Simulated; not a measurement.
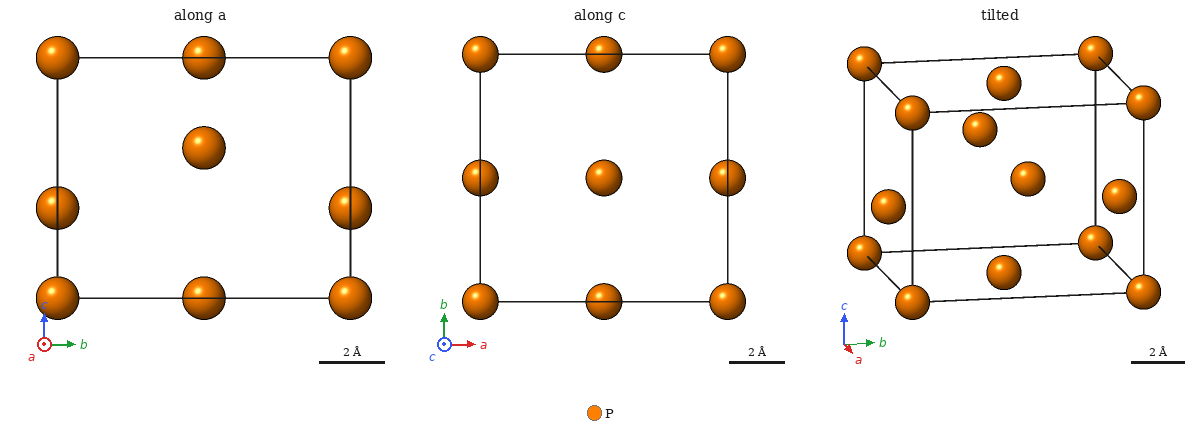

A spheres-only rendering, viewed along the a axis, along the c axis and slightly off an axis. The frame is the conventional unit cell; atoms at its boundary are shown with their periodic copies.

Lattice: a = 9.02 Å, b = 9.02 Å, c = 7.40 Å, α = 90.00°, β = 90.00°, γ = 90.00°.

> How many atoms make up the cell?

4 (phosphorus), counting shared atoms by their share.

> Identify the space group.

P4/nmm (No. 129), with P on 2a and P on 2c.

It goes back to a structure listed in the Materials Project. The cell was then strained or its atoms displaced on purpose. A calculation with the program used it as input.

The PBEsol single point behind this (4 atoms in its input) took 18 s (wall time) on one thread of Intel Xeon 6975P-C (Granite Rapids), with a peak memory of 0.88 GiB. The host was shared with other jobs. The program was a development build.
